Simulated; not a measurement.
System: AlCu3.

```cif
data_structure
_symmetry_space_group_name_H-M 'P 1'
_symmetry_Int_Tables_number 1
_cell_length_a 4.1756
_cell_length_b 5.1183
_cell_length_c 4.4727
_cell_angle_alpha 90.000
_cell_angle_beta 90.000
_cell_angle_gamma 90.000
_cell_volume 95.59
loop_
_atom_site_label
_atom_site_type_symbol
_atom_site_fract_x
_atom_site_fract_y
_atom_site_fract_z
_atom_site_occupancy
Al1 Al 0.00000 0.00000 0.66423 1
Al2 Al 0.50000 0.50000 0.33577 1
Cu1 Cu 0.00000 0.50000 0.66808 1
Cu2 Cu 0.50000 0.00000 0.33192 1
Cu3 Cu 0.00000 0.25102 0.16391 1
Cu4 Cu 0.00000 0.74898 0.16391 1
Cu5 Cu 0.50000 0.24898 0.83609 1
Cu6 Cu 0.50000 0.75102 0.83609 1
```

Space group Pmmn; a cell that goes back to a database of computed crystals (as listed there, or changed since), not necessarily the ambient phase; computed without spin polarisation.

All numbers below come from DFT PBEsol, scalar-relativistic, plane waves, PAW.

Predict the valence pseudo-density and electron localisation function between the atoms.

Answer. Al–Cu (2.56 Å): ρ at the midpoint is about 0.27 e/Å³; the ELF is about 0.40 at the midpoint.

Does the calculation give a band gap?

Answer. It is gapless in this calculation (a metal or semimetal).

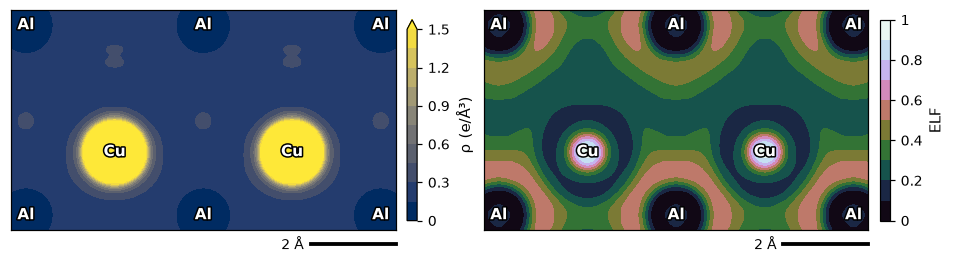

Computed valence pseudo-density and electron localisation function on the (010) plane of the conventional cell, in this order. 

The density is the valence pseudo-density of a PAW calculation; it isn't the true density close to the nuclei.

Run time: a run of the PBEsol single point behind this (8 atoms in its input) took 34 s of wall time on 2 threads of Intel Xeon Platinum 8375C (Ice Lake), with a peak memory of 1.1 GiB. The command was `dft run input.yaml --threads 2 --pin off --max-ram 5120MiB --backend cpu --events-out ev --progress --plain --runs-dir out`. The host was shared, so the time is rough. The program was a development build.
